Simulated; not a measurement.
# ZrO2: the cost of one run

Computed with an electronic-structure code (DFT PBE, scalar-relativistic, plane waves, PAW, unless a step's input says otherwise).

The COD entry's cell or inner coordinates are ideal or old and differ from later refinements, so a difference from it is no clean test against experiment.

## (1) The system as given

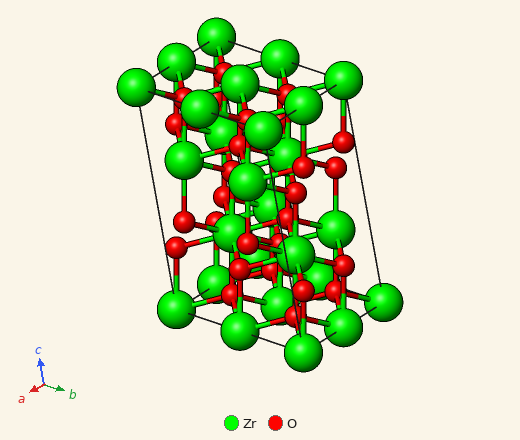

The starting structure, seen slightly off an axis (zirconium green, oxygen red). Atoms on the faces are drawn again on the opposite ones.

Structure file:

```
Zr O
1.0
    -5.07000    5.07000    0.00000
     0.00000    5.07000    5.07000
     2.53500    7.60500   -5.07000
Zr O
12 24
Cartesian
  0.0000 0.0000 0.0000
  -2.5350 7.6050 0.0000
  0.0000 10.1400 0.0000
  -2.5350 5.0700 2.5350
  0.0000 7.6050 2.5350
  -2.5350 10.1400 -2.5350
  0.0000 2.5350 2.5350
  -2.5350 10.1400 2.5350
  0.0000 7.6050 -2.5350
  -2.5350 2.5350 0.0000
  0.0000 5.0700 0.0000
  -2.5350 12.6750 0.0000
  -3.8025 6.3375 1.2675
  -1.2675 8.8725 1.2675
  1.2675 6.3375 -3.8025
  -1.2675 6.3375 3.8025
  -3.8025 8.8725 -1.2675
  -1.2675 11.4075 -1.2675
  -3.8025 8.8725 3.8025
  -1.2675 6.3375 -1.2675
  1.2675 8.8725 -1.2675
  -1.2675 3.8025 1.2675
  -3.8025 11.4075 1.2675
  -1.2675 8.8725 -3.8025
  -1.2675 3.8025 -1.2675
  1.2675 6.3375 -1.2675
  -1.2675 13.9425 -1.2675
  -3.8025 8.8725 1.2675
  -1.2675 11.4075 1.2675
  1.2675 8.8725 -3.8025
  -1.2675 6.3375 1.2675
  1.2675 8.8725 1.2675
  -1.2675 11.4075 -3.8025
  -3.8025 6.3375 -1.2675
  -1.2675 8.8725 -1.2675
  1.2675 11.4075 -1.2675
```

The runs take a perfect supercell of 36 atoms; the defect goes to fractional position (0.667, 0.083, 0.583).

## (2) The perfect supercell

Input file input.yaml:

```yaml
crystal:
  lattice:
    - [-5.07, 5.07, 0.0]
    - [0.0, 5.07, 5.07]
    - [2.535, 7.605, -5.07]
  atoms:
    - { symbol: Zr, position: [0.0, 0.0, 0.0] }
    - { symbol: Zr, position: [0.666667, 0.333333, 0.333333] }
    - { symbol: Zr, position: [0.333333, 0.666667, 0.666667] }
    - { symbol: Zr, position: [0.5, 0.5, 0.0] }
    - { symbol: Zr, position: [0.166667, 0.833333, 0.333333] }
    - { symbol: Zr, position: [0.833333, 0.166667, 0.666667] }
    - { symbol: Zr, position: [0.0, 0.5, 0.0] }
    - { symbol: Zr, position: [0.666667, 0.833333, 0.333333] }
    - { symbol: Zr, position: [0.333333, 0.166667, 0.666667] }
    - { symbol: Zr, position: [0.5, 0.0, 0.0] }
    - { symbol: Zr, position: [0.166667, 0.333333, 0.333333] }
    - { symbol: Zr, position: [0.833333, 0.666667, 0.666667] }
    - { symbol: O, position: [0.791667, 0.333333, 0.083333] }
    - { symbol: O, position: [0.458333, 0.666667, 0.416667] }
    - { symbol: O, position: [0.125, 0.0, 0.75] }
    - { symbol: O, position: [0.291667, 0.833333, 0.083333] }
    - { symbol: O, position: [0.958333, 0.166667, 0.416667] }
    - { symbol: O, position: [0.625, 0.5, 0.75] }
    - { symbol: O, position: [0.791667, 0.833333, 0.083333] }
    - { symbol: O, position: [0.458333, 0.166667, 0.416667] }
    - { symbol: O, position: [0.125, 0.5, 0.75] }
    - { symbol: O, position: [0.291667, 0.333333, 0.083333] }
    - { symbol: O, position: [0.958333, 0.666667, 0.416667] }
    - { symbol: O, position: [0.625, 0.0, 0.75] }
    - { symbol: O, position: [0.375, 0.0, 0.25] }
    - { symbol: O, position: [0.041667, 0.333333, 0.583333] }
    - { symbol: O, position: [0.708333, 0.666667, 0.916667] }
    - { symbol: O, position: [0.875, 0.5, 0.25] }
    - { symbol: O, position: [0.541667, 0.833333, 0.583333] }
    - { symbol: O, position: [0.208333, 0.166667, 0.916667] }
    - { symbol: O, position: [0.375, 0.5, 0.25] }
    - { symbol: O, position: [0.041667, 0.833333, 0.583333] }
    - { symbol: O, position: [0.708333, 0.166667, 0.916667] }
    - { symbol: O, position: [0.875, 0.0, 0.25] }
    - { symbol: O, position: [0.541667, 0.333333, 0.583333] }
    - { symbol: O, position: [0.208333, 0.666667, 0.916667] }
basis:
  ecutwfc: 420
  fft_grid_basis: typed
kpoints:
  mp_grid: { grid: [2, 2, 2] }
hamiltonian:
  xc: pbe
  pseudopotentials: { kind: paw }
scf:
  occupations: { method: gaussian, width: 0.05 }
output:
  forces: true
  stress: false
  eigenvalues: true
  bader: false
  write_density: true
  volumetric_format: npy
```

The run is started by

```bash
$ dft run input.yaml --threads 4 --pin off --max-ram 10240MiB --backend cpu --events-out ev --progress --plain --runs-dir out
```

Q: Estimate wall time and peak memory on 4 threads of Arm Neoverse N1, shared host.

About 11 s, with a peak of 1.7 GiB.
